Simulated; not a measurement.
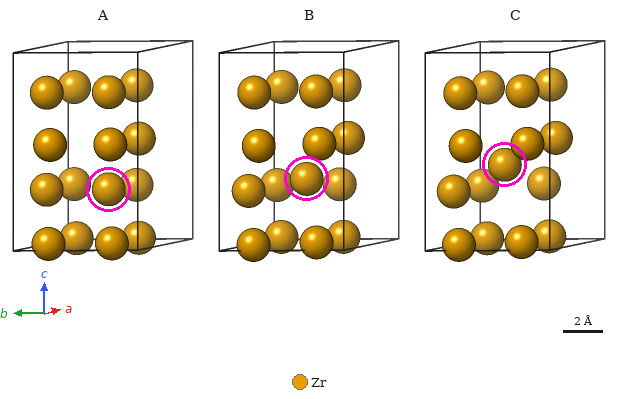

3 geometries from a converged minimum-energy path of a defect cell of composition Zr with a Zr vacancy (15 atoms in the cell), shuffled. The picture is a spheres-only view of the reduced simulation cell (origin moved), seen from a free direction. The moving atom is ringed, with any periodic copies. Lengths and directions refer to the drawn axes.

These are results of an electronic-structure code, DFT, PAW plane waves, PBE, not measurements. Run with plane-wave cutoff 420 eV; k-point mesh 3 × 3 × 2; Gaussian smearing 0.1 eV; 3 movable images; climbing image; force threshold 0.1 eV/Å; iteration limit 40.

Q: Which of them lies highest in energy?

A: C. In order along the path, whose images run from 0 to 4: C (image 2, +0.58 eV), B (image 3, +0.33 eV), A (image 4, 0.00 eV). It is a vacancy jump: a nearby atom moves into the empty site and leaves its own site empty. A Zr atom travels furthest, 3.07 Å from end to end, roughly along [−1 −3 −2], on a straight line. At the highest image its nearest neighbour (Zr) is 3.01 Å away, against 3.15 Å at the start, and the surrounding atoms stand up to 0.29 Å off the mean of their end positions.

Limits of the set-up: the periodic images lie only 6.4 Å apart, so the values are limited by the cell's size.

The run took 4.1 min on 4 threads of Arm Neoverse V2, with other jobs on the host, peak memory 2.1 GiB.
